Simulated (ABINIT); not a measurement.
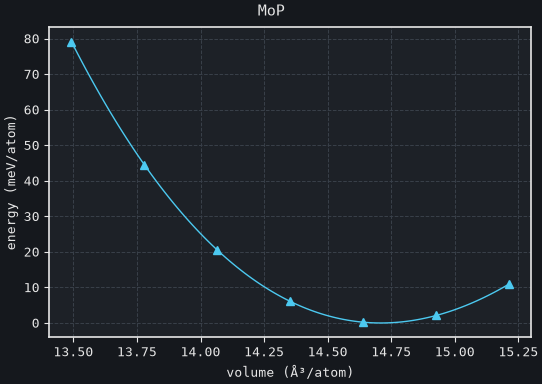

The picture above shows the energy against volume for MoP, space group P-6m2 (No. 187).

Structure:
```xyz
2
Lattice="3.2230 0.0000 0.0000 -1.6115 2.7912 0.0000 0.0000 0.0000 3.1910" Properties=species:S:1:pos:R:3 pbc="T T T"
Mo    0.0000    0.0000    0.0000
P     0.0000    1.8608    1.5955
```

Calculation (ABINIT 10.8.3): plane-wave DFT, no spin polarisation; energies at scaled volumes of the given cell, shape and fractions fixed, counted from the fit's minimum, third-order Birch-Murnaghan fit. Level: RPBE.

```json
{"setting": "k mesh", "value": "10×10×8"}
{"setting": "occupations", "value": "Fermi–Dirac"}
{"setting": "smearing width", "value": "0.05 eV"}
{"setting": "potentials", "value": "JTH PAW PBE v2.0"}
{"setting": "wave cutoff", "value": "544.2 eV"}
{"setting": "program settings", "value": "ecut fine grid 1088.46 eV"}
```

From this curve and the settings, what does the calculation give for the pressure at the same points?

The pressure falls from 22.34 GPa at volume 13.49 Å³/atom to −6.90 GPa at 15.21 Å³/atom, and changes sign near 14.70 Å³/atom.

```csv
volume (Å³/atom),pressure (GPa)
13.49,22.34
13.78,16.09
14.07,10.47
14.35,5.41
14.64,0.86
14.93,-3.23
15.21,-6.90
```

Note: pressures at fixed basis lie under the slope of the energies; the atomic fractions, and in a volume scan the shape, are frozen while scaling, which makes layered, chain and framework solids too stiff.

The RPBE equation of state behind this (2 atoms in its input) took 85 s (wall time) on one thread of AMD EPYC 9R45 (Zen 5). The command was `abinit run.abi > log 2>&1`. The host was shared, so the time is rough.
